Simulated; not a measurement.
# Calculations on VIr

**1. Relaxation**

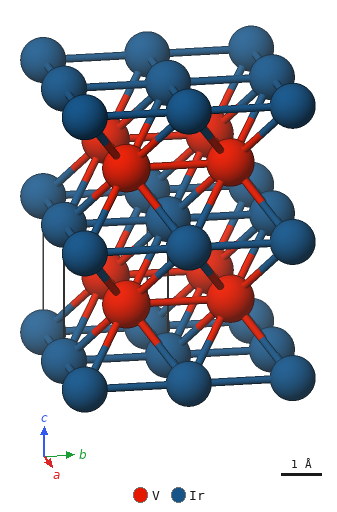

Crystalline VIr (set up in P4/mmm), before the relaxation. The picture is a ball-and-stick view of the cell of the calculation, repeated 2 × 2 × 2 with one cell outlined, seen slightly off an axis.

Case: relaxed at 2 GPa.

Level of theory: DFT PBEsol, scalar-relativistic, plane waves, PAW.

Input
```yaml
crystal:
  lattice:
    - [2.7027449723, 0.0, 0.0]
    - [0.0, 2.7027449723, 0.0]
    - [0.0, 0.0, 3.6110003774]
  atoms:
    - { symbol: V, position: [0.5, 0.5, 0.5] }
    - { symbol: Ir, position: [0.0, 0.0, 0.0] }
basis:
  ecutwfc: 420
kpoints:
  mp_grid: { grid: [16, 16, 12] }
hamiltonian:
  xc: pbesol
scf:
  occupations: { method: gaussian, width: 0.1 }
output:
  forces: true
  stress: true
  eigenvalues: true
relax:
  adjacent_minimum: "off"
  f_tol: 0.008
  max_steps: 50
  cell: { stress_tol: 0.08, p_target: 2.0 }
```

Launched with:
```bash
dft run input.yaml --threads 1 --pin off --max-ram 1331MiB --backend cpu --events-out ev --progress --plain --runs-dir out
```

**Predict the outcome.**

The atoms keep their places relative to the cell (all moves are under 0.005 Å). The drawn cell changes as follows: a = b 2.703 → 2.714 Å (+0.4 %), c 3.611 → 3.626 Å (+0.4 %); the volume changes by +1.3 %. Some distances before and after: Ir2–Ir2 2.703 → 2.714 Å, V1–V1 2.703 → 2.714 Å, V1–Ir2 2.629 → 2.640 Å. The space group stays P4/mmm (No. 123). Over 2 accepted moves (3 points after the start) the energy falls by 4.2 meV per atom. With the target pressure of 2 GPa, the enthalpy E + pV changes by −2.1 meV per atom. All forces vanish by symmetry, so only the cell relaxes. Pressure: 6.04 GPa at the start and 1.93 GPa at the end. At 1 point the geometry stayed and the basis and grid were re-selected for the new cell (energy shift of 0.1 meV per atom at most each time). The run took about 70 core-seconds on a shared host.

Step by step:

| step | E − E(0), meV/atom | pressure, GPa | volume, Å³/atom | note |
| --- | --- | --- | --- | --- |
| 0 | 0.00 | 6.04 | 13.189 |  |
| 1 | -4.46 | -1.00 | 13.490 |  |
| 2 | -4.15 | 1.93 | 13.360 |  |
| 3 | -4.23 | 1.93 | 13.360 | same geometry, new basis |

**2. Relaxation**

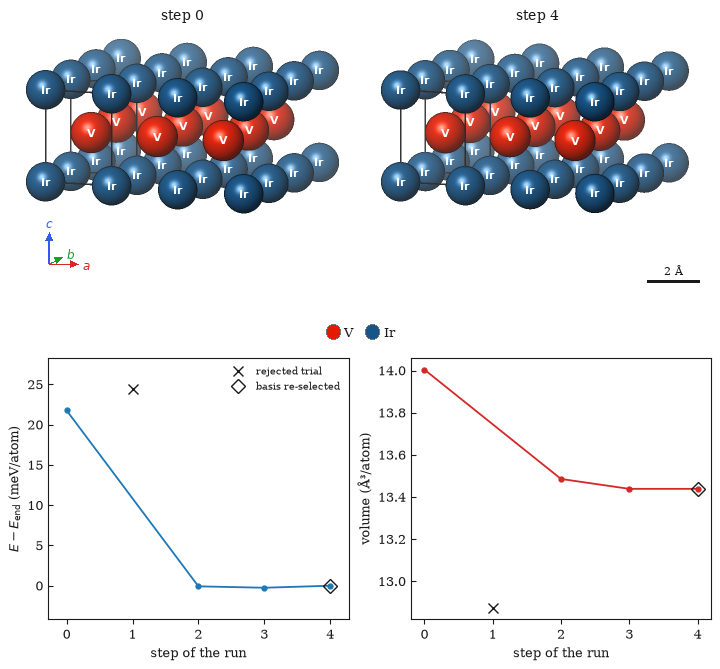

First and last geometry of a relaxation of solid VIr (set up in P4/mmm) (coarse preliminary run), with the history of the run. A spheres-only model of the cell of the calculation, repeated 3 × 3 × 1 with one cell outlined, seen slightly off an axis.

These are results of an electronic-structure code, DFT PBEsol, scalar-relativistic, plane waves, PAW, not measurements. Set-up: plane-wave cutoff 420 eV; k-point mesh 8 × 8 × 6; occupations gaussian; smearing width 0.1 eV; collinear spin; cell and atoms relaxed; force threshold 0.05 eV/Å; at most 80 steps.

Q: Read the history and describe the run.

A: It converged. The atoms keep their places relative to the cell (all moves are under 0.005 Å). Cell: a = b 2.770 → 2.717 Å (−1.9 %), c 3.651 → 3.641 Å (−0.3 %). Volume −4.0 %. Among the contacts that change: Ir–Ir 2.770 → 2.717 Å, V–V 2.770 → 2.717 Å, Ir–V 2.677 → 2.647 Å. The space group stays P4/mmm (No. 123). Over 2 accepted moves (4 points after the start) the energy falls by 21.8 meV per atom. All forces vanish by symmetry, so only the cell relaxes. Pressure: −11.13 GPa at the start and 0.09 GPa at the end. The line search rejected the trial step at point 1 of the run, counted from 0. The SCF was repeated once at an unchanged geometry on a basis and grid sized afresh for the cell, which shifted the energy by 0.3 meV per atom at most. The program noted that the starting moments weren't kept. The run took about 50 core-seconds on a shared host.

**3. A change**

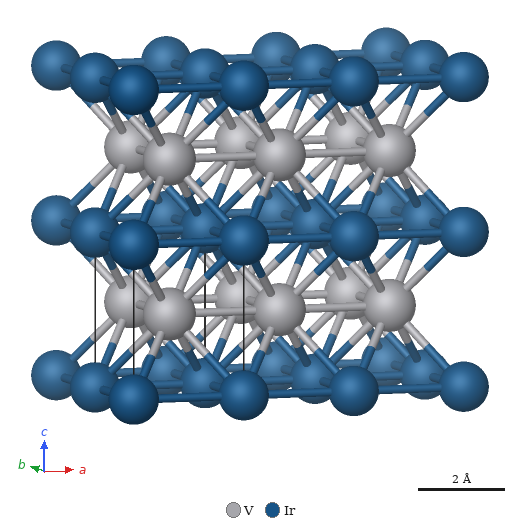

This is solid VIr (set up in P4/mmm). The picture is a ball-and-stick view of the cell of the calculation, repeated 3 × 2 × 2 with one cell outlined, seen slightly off an axis.

All numbers below come from an electronic-structure code, DFT PBEsol, scalar-relativistic, plane waves, PAW. Set-up: plane-wave cutoff 420 eV; k-point mesh 16 × 16 × 12; occupations gaussian; smearing width 0.1 eV; no spin polarisation.

Now this is done to it. The crystal is put under a hydrostatic pressure of 10 GPa. Cell and atoms are relaxed at that pressure.

**What is the effect?**

Cell: a = b 2.720 → 2.692 Å (−1.0 %), c 3.634 → 3.598 Å (−1.0 %). Volume −3.1 %. No atom moves by more than 0.005 Å relative to the cell. Some distances before and after: V–V 2.720 → 2.692 Å, Ir–Ir 2.720 → 2.692 Å, Ir–V 2.646 → 2.619 Å. The space group stays P4/mmm (No. 123). It costs 12.3 meV per atom. The pressure goes from 0.0 to 10.0 GPa.

**4. Series**

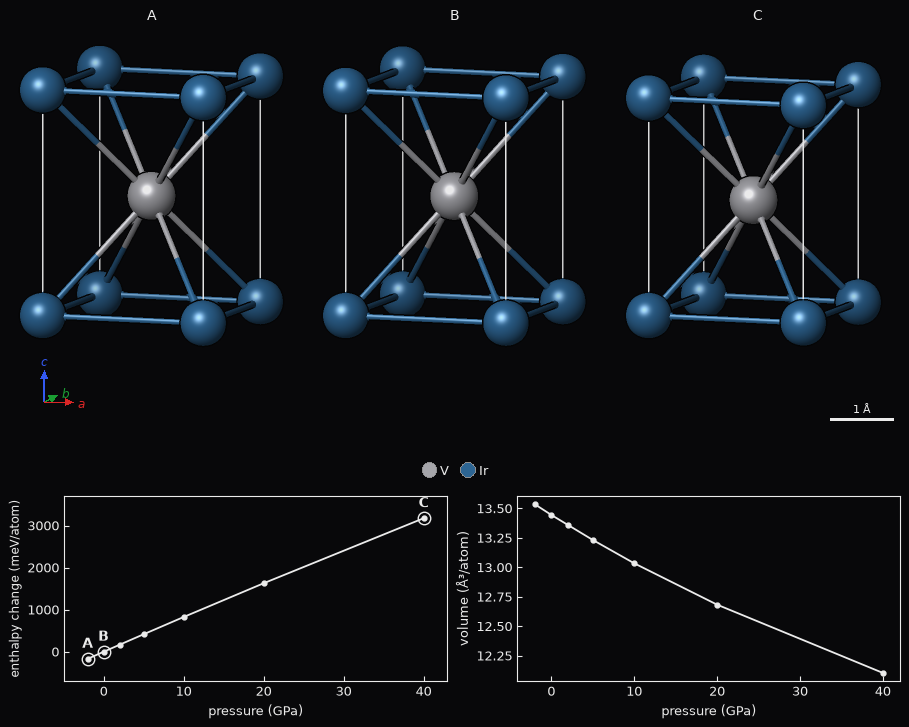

Members of a series of calculations on crystalline VIr (set up in P4/mmm), marked on the first curve. The picture is a ball-and-stick view of the cell of the calculation, seen slightly off an axis.

All numbers below come from an electronic-structure code, DFT PBEsol, scalar-relativistic, plane waves, PAW. Settings: plane-wave cutoff 420 eV; k-point mesh 16 × 16 × 12; occupations gaussian; smearing width 0.1 eV; no spin polarisation.

> Describe the series.

The structure is relaxed at several pressures. A (pressure −2.0 GPa): enthalpy change −168 meV/atom, volume 13.54 Å³ per atom. B (pressure 0.0 GPa): enthalpy change 0.0 meV/atom, volume 13.44 Å³ per atom. C (pressure 40.0 GPa): enthalpy change 3174 meV/atom, volume 12.10 Å³ per atom. The rest compares A with C. The volume changes by −10.6 %, with a = b 2.726 → 2.626 Å (−3.7 %), c 3.642 → 3.511 Å (−3.6 %). Some distances before and after: V–V 2.726 → 2.626 Å, Ir–Ir 2.726 → 2.626 Å, Ir–V 2.652 → 2.555 Å.
